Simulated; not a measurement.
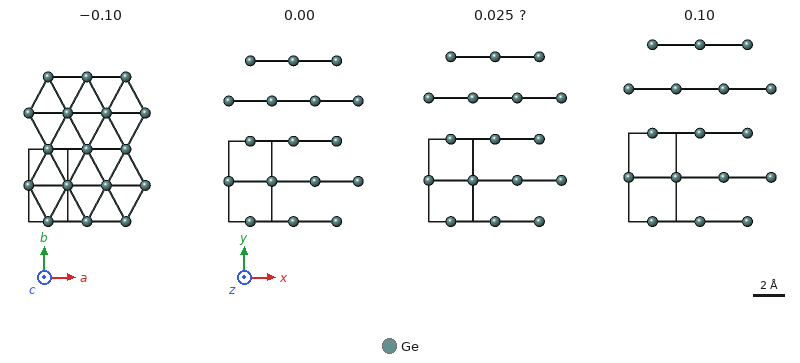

A scan of crystalline Ge (Cmmm): the cell is strained equally along x and y, with the atoms kept at their fractional coordinates. x, y and z are the Cartesian axes of the input. Style: ball-and-stick. Shown: the conventional cell (2 times the calculation's cell), repeated 3 × 2 × 2 with one cell outlined, along the c axis. Lengths and directions refer to the drawn axes.

All numbers below come from DFT PBEsol, scalar-relativistic, plane waves, PAW. Set-up: plane-wave cutoff 420 eV; k-point mesh 20 × 20 × 18; occupations gaussian; smearing width 0.15 eV; no spin polarisation. Energies (free energies at the smearing named) are counted from the cell as listed in its source, which wasn't relaxed.

```
 strain  energy change (meV/atom)
−0.1000                     204.6
−0.0750                      80.3
−0.0500                      13.4
−0.0250                     −10.1
 0.0000                       0.0
 0.0250                         ?
 0.0500                      95.3
 0.0750                     167.4
 0.0875                     207.2
 0.1000                     248.8
```

Fill in the missing row.

Answer. A straight line between the two neighbours gives 47.6 meV/atom. A cubic through the four nearest rows (−0.0250, 0.0000, 0.0500, 0.0750) gives, with Lagrange weights, (−0.1667)(−10.1) + (0.6667)(0.0) + (0.6667)(95.3) + (−0.1667)(167.4) = 37.3 meV/atom. The calculation gives 37.6 meV/atom, so the cubic is 0.3 meV/atom too low and the straight line 10.0 meV/atom too high, as the curve bends upwards here.

The whole profile:

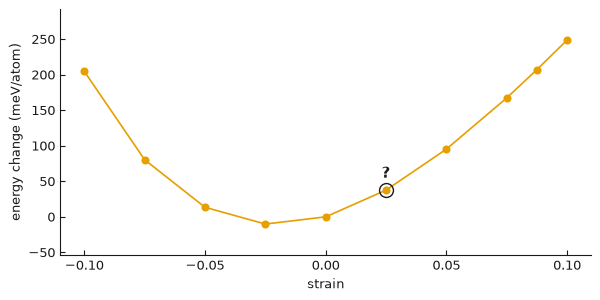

Cost: 10 of the runs behind this (PBEsol single point) took 8.6 to 19 s of wall time each (median 11 s), on one thread of Arm Neoverse V1 or Intel Xeon Platinum 8488C (Sapphire Rapids). Launch command: `dft run input.yaml --threads 1 --pin off --max-ram 2560MiB --backend cpu --events-out ev --progress --plain --runs-dir out`. The hosts were shared with other jobs. The program was a development build.
